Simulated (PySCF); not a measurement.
# Energy of Ta along an even scaling of the cell

System: Ta (1 atom in the cell).
Method: Kohn-Sham DFT of a periodic cell in Gaussian orbitals, LDA, DZVP-MOLOPT-SR/GTH-PBE, no spin polarisation (PySCF 2.14.0).

The 7 runs differ only in the geometry, by an even scaling of the cell at fixed fractional positions. The structure derives from an entry of the Crystallography Open Database.

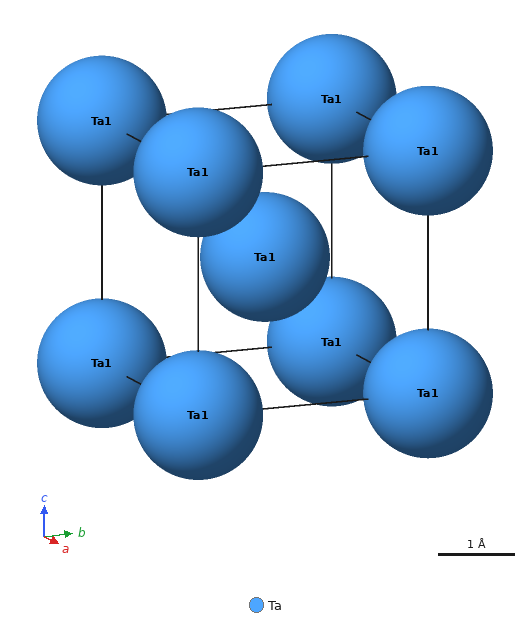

Figure 1. The structure of run 4 (spheres-only view of the cell 2 times as large as that of the calculation, set on its symmetry axes, seen at an oblique angle; atoms are numbered from 1 in the order of the input). An atom can appear more than once, as a periodic image.

## Input file of run 4
```python
import json
import numpy as np
from pyscf.pbc import gto, scf, dft, df
from pyscf.pbc.tools import pyscf_ase
from ase.io import read

atoms = read('POSCAR')
cell = pyscf_ase.cell_from_ase(atoms)
cell.basis = 'DZVP-MOLOPT-SR-GTH-q13'
cell.pseudo = 'GTH-PBE-q13'
cell.ke_cutoff = 88  # hartree
cell.exp_to_discard = 0.02
cell.precision = 1e-08
cell.max_memory = 5880  # MB
cell.verbose = 4
cell.build()

res = {}
kpts = cell.make_kpts([4, 4, 4])
mf = dft.KRKS(cell, kpts, xc='LDA_X,LDA_C_PW')
mf = mf.multigrid_numint()
mf = mf.smearing(sigma=0.00183747, method='fermi')  # hartree
mf.conv_tol = 1e-07
mf.max_cycle = 60

atoms.calc = pyscf_ase.PySCF(method=mf)
print('ASE energy = %.8f eV' % atoms.get_potential_energy())
mf = atoms.calc.method_scan
res.update(converged=bool(mf.converged), e_tot=mf.e_tot, nelec=cell.nelectron, nao=cell.nao, mesh=list(map(int, cell.mesh)), a=cell.lattice_vectors().tolist(), coords=cell.atom_coords().tolist(),
           mo_energy=[np.real(x).tolist() for x in mf.mo_energy], mo_occ=[np.real(x).tolist() for x in mf.mo_occ])
res.update(e_free=mf.e_free, e_zero=mf.e_zero)
res.update(kpts=cell.get_scaled_kpts(kpts).tolist())
res['parts'] = {k: float(np.real(v)) for k, v in mf.scf_summary.items() if np.isscalar(v)}
json.dump(res, open('results.json', 'w'))
if not mf.converged:
    raise SystemExit('SCF not converged')

print('levels (eV)')
for i, kp in enumerate(res['kpts'][:40]):
    print('k %7.4f %7.4f %7.4f  ' % tuple(kp), ' '.join('%.3f' % (x * 27.211386) for x in res['mo_energy'][i][:12]))

# Mulliken populations
dm, s = np.asarray(mf.make_rdm1()), np.asarray(mf.get_ovlp())
sites = cell.aoslice_by_atom()[:, 2:]
tot = np.einsum('kij,kji->i', dm, s).real / len(kpts)
res['mulliken'] = [cell.atom_charge(i) - tot[a0:a1].sum() for i, (a0, a1) in enumerate(sites)]
print('Mulliken charges', np.round(res['mulliken'], 5))
res['done'] = True
json.dump(res, open('results.json', 'w'))
```

## File POSCAR of run 4
```
Ta
1.0
   -1.6512800000      1.6512800000      1.6512800000
    1.6512800000     -1.6512800000      1.6512800000
    1.6512800000      1.6512800000     -1.6512800000
Ta
1
Direct
    0.0000000000      0.0000000000      0.0000000000
```

Command:
```bash
OMP_NUM_THREADS=4 python -u run.py > log
```

Run 5 differs from it as follows:
```diff
-   -1.6512800000      1.6512800000      1.6512800000
-    1.6512800000     -1.6512800000      1.6512800000
-    1.6512800000      1.6512800000     -1.6512800000
+   -1.6622159478      1.6622159478      1.6622159478
+    1.6622159478     -1.6622159478      1.6622159478
+    1.6622159478      1.6622159478     -1.6622159478
```

## Results, with one run withheld

| run | volume per atom (Å³) | free energy per atom, from the lowest run given (meV) |
| --- | --- | --- |
| 1 | 16.930 | 13.57 |
| 2 | 17.290 | 1.01 |
| 3 | 17.650 | 0.00 |
| 4 | 18.010 | 9.37 |
| 5 | 18.371 | ? |
| 6 | 18.731 | 55.14 |
| 7 | 19.091 | 89.75 |

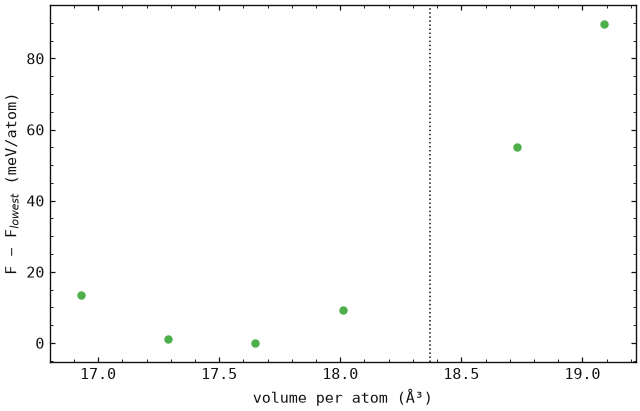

Figure 2. Free energy per atom of the runs given; the dotted line marks run 5.

Estimate the energy of run 5 from the others.

A cubic polynomial in V^(−2/3) (the Birch–Murnaghan form), fitted to the 6 runs given, misses them by at most 0.01 meV per atom. With x = V^(−2/3) − 0.14601 Å⁻², it reads F = 6.2254 − 6093.7 x + 1.3011e+06 x² + 9.0163e+05 x³ (meV per atom). At run 5 it gives 28.09 meV per atom, and the run itself gives 28.06. The fit has its minimum at 17.502 Å³ per atom, where V d²F/dV² gives 234 GPa: the bulk modulus at this level, since symmetry fixes the shape and the positions.

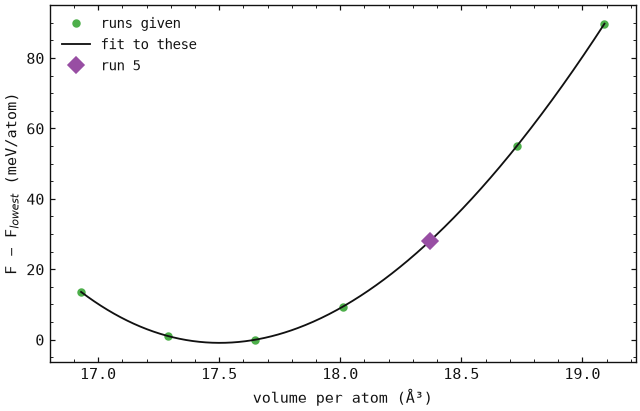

Figure 3. The fit and the withheld run.

## Output, shortened to warnings, some set-up lines, iterations and results (run 5)
```
[...]
cycle= 1 E= -58.117990485691  delta_E= 0.557  |g|= 2.01  |ddm|= 32.6
cycle= 2 E= -58.1357826842543  delta_E= -0.0178  |g|= 1.11  |ddm|= 25.4
cycle= 3 E= -58.1444020799929  delta_E= -0.00862  |g|= 0.0102  |ddm|= 7.82
cycle= 4 E= -58.1444028157899  delta_E= -7.36e-07  |g|= 0.000159  |ddm|= 0.0731
cycle= 5 E= -58.1444028158669  delta_E= -7.71e-11  |g|= 2.28e-06  |ddm|= 0.00162
    sigma = 0.00183747  Optimized mu = 0.657954623256  entropy = 0.255620818753
nelec by numeric integration = 12.999999999999982
    Total E(T) = -58.1444028158727  Free energy = -58.1448725114586  E0 = -58.1446376636656
Extra cycle  E= -58.1444028158727  delta_E= -5.78e-12  |g|= 1.36e-06  |ddm|= 3.92e-05
converged SCF energy = -58.1444028158727
ASE energy = -1582.18978993 eV
levels (eV)
k  0.0000  0.0000  0.0000   -48.746 -14.999 -14.999 -14.999 10.117 18.713 18.713 18.713 22.000 22.000 35.027 35.027
k -0.0000  0.0000  0.2500   -48.692 -15.590 -15.187 -15.003 12.394 17.442 17.887 21.245 21.382 22.158 35.019 35.092
k -0.0000  0.0000  0.5000   -48.637 -16.136 -15.368 -15.006 13.657 16.477 19.606 21.824 22.852 25.701 29.428 32.279
k -0.0000  0.0000  0.7500   -48.692 -15.590 -15.187 -15.003 12.394 17.442 17.887 21.245 21.382 22.158 35.019 35.092
k -0.0000  0.2500  0.0000   -48.692 -15.590 -15.187 -15.003 12.394 17.442 17.887 21.245 21.382 22.158 35.019 35.092
k -0.0000  0.2500  0.2500   -48.637 -15.932 -15.482 -15.120 14.898 16.579 17.428 21.547 22.736 26.195 29.467 33.136
k -0.0000  0.2500  0.5000   -48.637 -15.932 -15.482 -15.120 14.898 16.579 17.428 21.547 22.736 26.195 29.467 33.136
k -0.0000  0.2500  0.7500   -48.692 -15.590 -15.187 -15.003 12.394 17.442 17.887 21.245 21.382 22.158 35.019 35.092
k -0.0000  0.5000  0.0000   -48.637 -16.136 -15.368 -15.006 13.657 16.477 19.606 21.824 22.852 25.701 29.428 32.279
k -0.0000  0.5000  0.2500   -48.637 -15.932 -15.482 -15.120 14.898 16.579 17.428 21.547 22.736 26.195 29.467 33.136
k -0.0000  0.5000  0.5000   -48.637 -16.136 -15.368 -15.006 13.657 16.477 19.606 21.824 22.852 25.701 29.428 32.279
k -0.0000  0.5000  0.7500   -48.637 -15.932 -15.482 -15.120 14.898 16.579 17.428 21.547 22.736 26.195 29.467 33.136
k -0.0000  0.7500  0.0000   -48.692 -15.590 -15.187 -15.003 12.394 17.442 17.887 21.245 21.382 22.158 35.019 35.092
k -0.0000  0.7500  0.2500   -48.692 -15.590 -15.187 -15.003 12.394 17.442 17.887 21.245 21.382 22.158 35.019 35.092
k -0.0000  0.7500  0.5000   -48.637 -15.932 -15.482 -15.120 14.898 16.579 17.428 21.547 22.736 26.195 29.467 33.136
k -0.0000  0.7500  0.7500   -48.637 -15.932 -15.482 -15.120 14.898 16.579 17.428 21.547 22.736 26.195 29.467 33.136
k  0.2500 -0.0000  0.0000   -48.692 -15.590 -15.187 -15.003 12.394 17.442 17.887 21.245 21.382 22.158 35.019 35.092
k  0.2500 -0.0000  0.2500   -48.637 -15.932 -15.482 -15.120 14.898 16.579 17.428 21.547 22.736 26.195 29.467 33.136
k  0.2500  0.0000  0.5000   -48.637 -15.932 -15.482 -15.120 14.898 16.579 17.428 21.547 22.736 26.195 29.467 33.136
k  0.2500 -0.0000  0.7500   -48.692 -15.590 -15.187 -15.003 12.394 17.442 17.887 21.245 21.382 22.158 35.019 35.092
[...]
```

Notes: Points of doubt noted for this run: coarse mesh. Spin–orbit coupling is left out, which matters for Ta. The k-point mesh is coarse for a cell of this size, so the results may not be converged.

Run times: 7 timed runs behind this took 49 to 60 s of wall time each (median 54 s), on 4 threads of Intel Xeon at 2.5 GHz (Skylake/Cascade Lake). The hosts were shared, so the times are rough.
